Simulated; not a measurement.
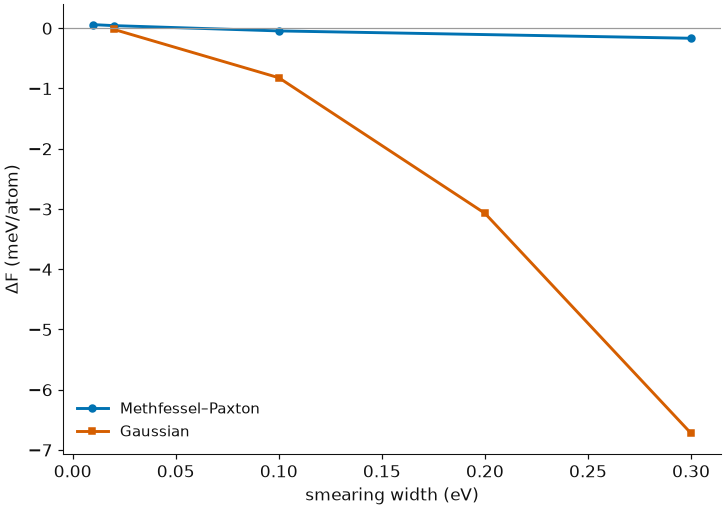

Free energy against smearing width for several smearing schemes.
The run: AgAu3 (Pm-3m, 4 atoms in the cell), by the program, DFT PBE, scalar-relativistic, plane waves, PAW; cutoff 420 eV, 10×10×10 k-mesh.
ΔF is counted from the tetrahedron result.

Which schemes tolerate a large width?

Methfessel–Paxton smearing: within 1 meV/atom of zero at 0.3 eV. Gaussian smearing: −6.7 meV/atom at 0.3 eV. Plain smearing lowers the free energy by a term of second order in the width; Methfessel–Paxton and cold smearing are built to cancel that term.

Cost: 9 timed runs behind this (PBE single point; inputs of 4 atoms) needed 1.9 to 2.9 s of wall time each (median 2.2 s), on 2 threads (processor not recorded). The program was a development build.
